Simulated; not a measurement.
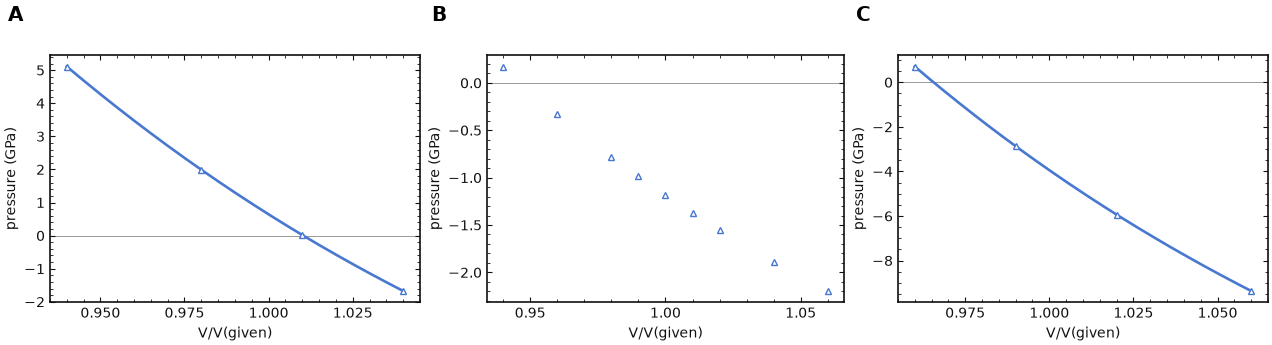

Each panel shows the pressure against V/V(given) for one of these solids: Ga, I4/mmm (No. 139), 17.6 Å³/atom; NaH, Fm-3m (No. 225), 14.5 Å³/atom; TiAl, P4/mmm (No. 123), 16.3 Å³/atom.

Computed with an electronic-structure code: periodic Kohn-Sham DFT of a crystal at fixed atoms, scaled to the stated factor times the given cell; pressure positive in compression. Level: PBEsol.

Which panel belongs to which solid?

A is Ga (pressure from −1.674 GPa to 5.111 GPa); B is NaH (pressure from −2.196 GPa to 0.173 GPa); C is TiAl (pressure from −9.4 GPa to 0.7 GPa).

For Ga, limits of the calculation: no gap: field gradients move with the k mesh; the atomic fractions, and in a volume scan the shape, are frozen while scaling, which makes layered, chain and framework solids too stiff.

For NaH, limits of the calculation: PAW files made with PBE.

For TiAl, limits of the calculation: PAW files made with PBE; no gap: field gradients move with the k mesh; the atomic fractions, and in a volume scan the shape, are frozen while scaling, which makes layered, chain and framework solids too stiff.

Cost: 17 timed runs behind this needed 1.3 to 18 s of wall time each (median 6.4 s), on one thread of various Arm Neoverse processors. Launch command: `dft run input.yaml --threads 1 --pin off --max-ram 3072MiB --backend cpu --events-out ev --progress --plain --runs-dir out`. The hosts were shared, so the times are rough. The program was a development build.
